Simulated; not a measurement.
**Ti: 6 runs along one coordinate**

System: Ti (2 atoms in the cell).
Method: DFT PBE, scalar-relativistic, plane waves, PAW, no spin polarisation.

The 6 runs differ only in the geometry, by a strain of the cell at fixed fractional positions. Against run 4, the strain is εzz = η. The structure derives from an entry of the Crystallography Open Database.

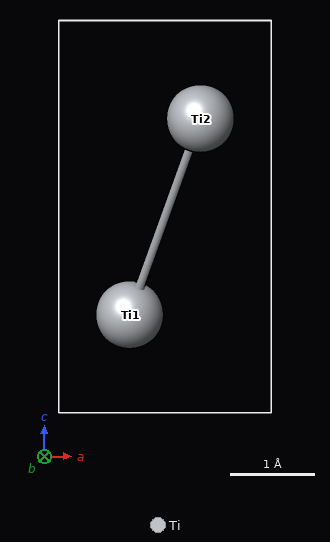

Figure 1. The structure of run 4 (ball-and-stick view of the cell of the calculation, along the b axis; atoms are numbered from 1 in the order of the input).

## Input of run 4
```yaml
crystal:
  lattice:
    - [2.9384580613, 0.0, 0.0]
    - [-1.4692290307, 2.5447793291, 0.0]
    - [0.0, 0.0, 4.6971403543]
  atoms:
    - { symbol: Ti, position: [0.3333333333, 0.6666666667, 0.25] }
    - { symbol: Ti, position: [0.6666666667, 0.3333333333, 0.75] }
basis:
  ecutwfc: 420
kpoints:
  mp_grid: { grid: [24, 24, 12] }
hamiltonian:
  xc: pbe
scf:
  occupations: { method: gaussian, width: 0.1 }
output:
  forces: true
  stress: true
  eigenvalues: true
```

Command:
```bash
dft run input.yaml --threads 1 --pin off --max-ram 2560MiB --backend cpu --events-out ev --progress --plain --runs-dir out
```

Run 2 differs from it as follows:
```diff
-    - [0.0, 0.0, 4.6971403543]
+    - [0.0, 0.0, 4.604127674]
```

## Results, with one run withheld

```tsv
run	strain parameter η (%)	free energy per atom, from the lowest run given (meV)	pressure (GPa)
1	−2.9703	4.26	2.41
2	−1.9802	?	?
3	−0.9901	0.00	0.02
4	0.0000	1.03	−1.09
5	0.9901	3.99	−2.13
6	1.9802	8.78	−3.12
```

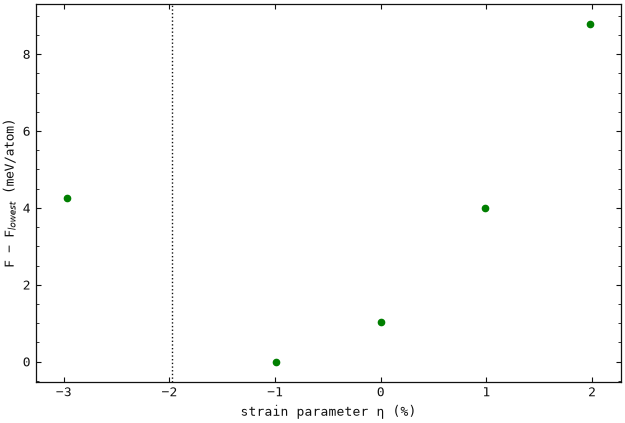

Figure 2. Free energy per atom of the runs given; the dotted line marks run 2.

Fit the runs given and predict run 2.

A cubic polynomial in the coordinate, fitted to the 5 runs given, misses them by under 0.01 meV per atom. With x = η + 0.1980, it reads F = 0.6624 + 1.6412 x + 1.0025 x² − 0.020752 x³ (meV per atom). At run 2 it gives 1.04 meV per atom, and the run itself gives 1.04. The fit has its minimum at η = −0.9967 %.

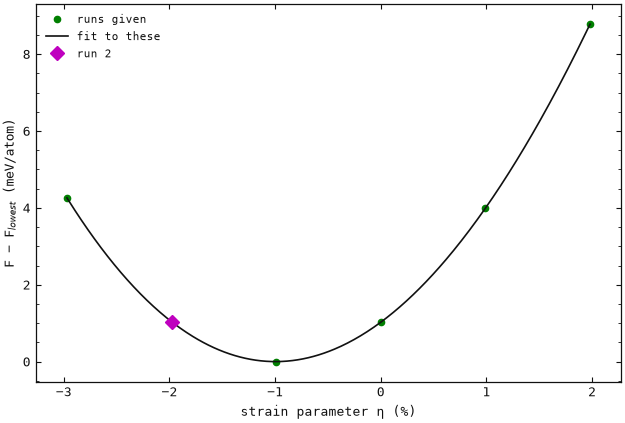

Figure 3. The fit and the withheld run.

## Output, shortened to warnings, some set-up lines, iterations and results (run 2)
```
Basis set: ecut = 420 eV, 687 PW (Γ), exchange–correlation on 40×40×64 points (8 copies of the dense FFT grid, shifted against one another)
Symmetry: 24 space group operations
k-points: 427 of 6912
Initial density: superposition of atomic densities (neutral atoms: chi_scale 0, normalization atom), corrected by the library's trained network
[...]
SCF iter   1: F=—  HF=-4999.337937 eV  |F-HF|=—  |Δ(HF+E_count)|=         —  Δρ=5.31e-3  dr2=4.82e-3  ethr=1.77e-3  ⟨swp⟩=3.5  Hψ=27415  notcnv=0
SCF iter   2: F=—  HF=-4999.336807 eV  |F-HF|=—  |Δ(HF+E_count)|=   1.13e-3  Δρ=2.67e-3  dr2=1.32e-3  ethr=2.01e-5  ⟨swp⟩=1.0  Hψ=10248  notcnv=0
SCF iter   3: F=—  HF=-4999.336874 eV  |F-HF|=—  |Δ(HF+E_count)|=   6.67e-5  Δρ=3.18e-4  dr2=1.36e-5  ethr=5.49e-6  ⟨swp⟩=2.4  Hψ=9892  notcnv=0
SCF iter   4: F=—  HF=-4999.336867 eV  |F-HF|=—  |Δ(HF+E_count)|=   6.31e-6  Δρ=6.79e-5  dr2=1.28e-6  ethr=5.68e-8  ⟨swp⟩=2.5  Hψ=11638  notcnv=0
SCF iter   5: F=-4999.336867 eV  HF=-4999.336867 eV  |F-HF|=5.36e-9  |Δ(HF+E_count)|=   3.67e-7  Δρ=1.22e-5  dr2=3.32e-8  ethr=5.34e-9  ⟨swp⟩=2.1  Hψ=10946  notcnv=0
SCF iter   6: F=-4999.336867 eV  HF=-4999.336867 eV  |F-HF|=7.37e-11  |Δ(HF+E_count)|=   4.69e-9  Δρ=8.90e-7  dr2=1.33e-10  ethr=1.38e-10  ⟨swp⟩=2.0  Hψ=21004  notcnv=0
SCF 1 converged in 6 iterations: F = -4999.336867 eV  dr2 = 1.33e-10
SCF converged after 6 iterations
Free energy (F): -4999.336867 eV
Harris-Foulkes:  -4999.336867 eV  (|F-HF|=7.37e-11)
Internal energy: -4999.327540 eV  (E = F + TS)
E sigma→0 (E₀):  -4999.332204 eV
Entropy (-TS):   -0.009327 eV (-4.663 meV/atom)
Fermi energy:    13.535326 eV
--- Per-component energies (eV) ---
  E_band       = -311.407548
  E_kinetic    = 545.191831
  E_local      = -1616.210920  (includes V_loc(G=0)·N_el)
  E_nonlocal   = 16.087477
  E_hartree    = 664.707544
  E_xc         = -195.104252
  E_vxc        = -244.103205  (∫ρ·V_xc dr)
  E_paw        = -2095.179093  (= ΣΔE_a)
  E_vpaw       = -341.787638  (= ΣTr[D̂ρ^β])
  E_aug_tail   = 0.000230  (compensation charges beyond the density's cutoff)
  E_ewald      = -2318.820356
  E_smearing   = -0.009327  (= −TS)
  E_closure    = 0.000000  (closes the sum)
  Σ components = -4999.336867   (vs F -4999.336867, Δ=0.00e0)
--- Forces (eV/Å), atoms counted from 1 ---
  atom   1  Ti     0.00000000     0.00000000    -0.00000000
  atom   2  Ti    -0.00000000    -0.00000000     0.00000000
  max |Σ_I F_I| component: 3.70e-17 eV/Å
--- Stress (GPa, compression-positive) ---
        0.801714       0.000000       0.000000
        0.000000       0.801714       0.000000
        0.000000       0.000000       1.948160
  P = ⅓ Tr σ = 1.1839 GPa (11.839 kbar)
```

Time and hardware: 6 timed runs behind this (PBE single point; inputs of 2 atoms) took 5.1 to 10 s of wall time each (median 7.3 s), on one thread of Intel Xeon 6975P-C (Granite Rapids) or Intel Xeon Platinum 8488C (Sapphire Rapids). The hosts were shared with other jobs. The program was a development build.
